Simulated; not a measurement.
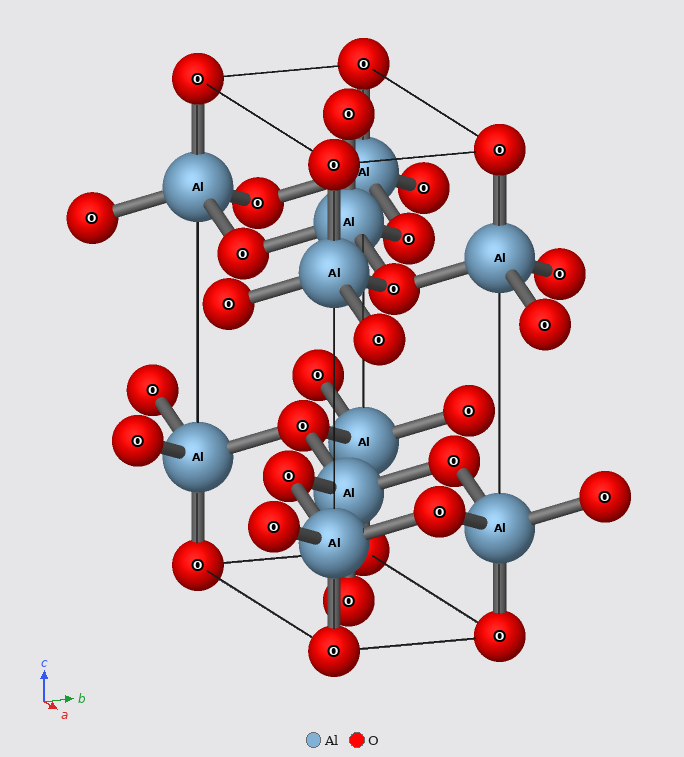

The crystal in a ball-and-stick representation, seen slightly off an axis. The conventional unit cell is drawn as a box. A few atoms beyond the faces are included.

Al₂O₃, space group C2/m (No. 12), a = 5.81 Å, b = 2.68 Å, c = 7.57 Å, α = 90.00°, β = 90.00°, γ = 90.00°.

The calculation used DFT r2SCAN, scalar-relativistic, plane waves, PAW, with E_cut = 500 eV, k-points about 0.22 Å⁻¹ apart, Gaussian smearing of 0.05 eV, no spin polarisation.

### Does it come out as a metal, or with a gap?

A semiconductor at this level, with a gap of 1.76 eV on the k-mesh (the true edges may lie between mesh points, so the gap can be somewhat smaller).

### State the hydrostatic pressure.

The computed pressure is 0.8 GPa (compressed: it would expand). The stress isn't hydrostatic: its largest component is 34.2 GPa in size.

Source of the structure: a structure listed in the Materials Project. The cell was then strained or its atoms displaced on purpose. An electronic-structure calculation with the program was run on it.

At this level of theory the cell isn't at rest (forces up to 1.0 eV/Å), so its distances can differ from those at equilibrium, the more so the softer the solid.

Run time: the r2SCAN single point behind this (5 atoms in its input) took 12 s on one thread of virtual AMD Turin (Zen 5), with a peak memory of 0.6 GiB. Command: `dft run input.yaml --threads 1 --pin off --max-ram 2560MiB --backend cpu --events-out ev --progress --plain --runs-dir out`. The host was shared, and the program was a development build.
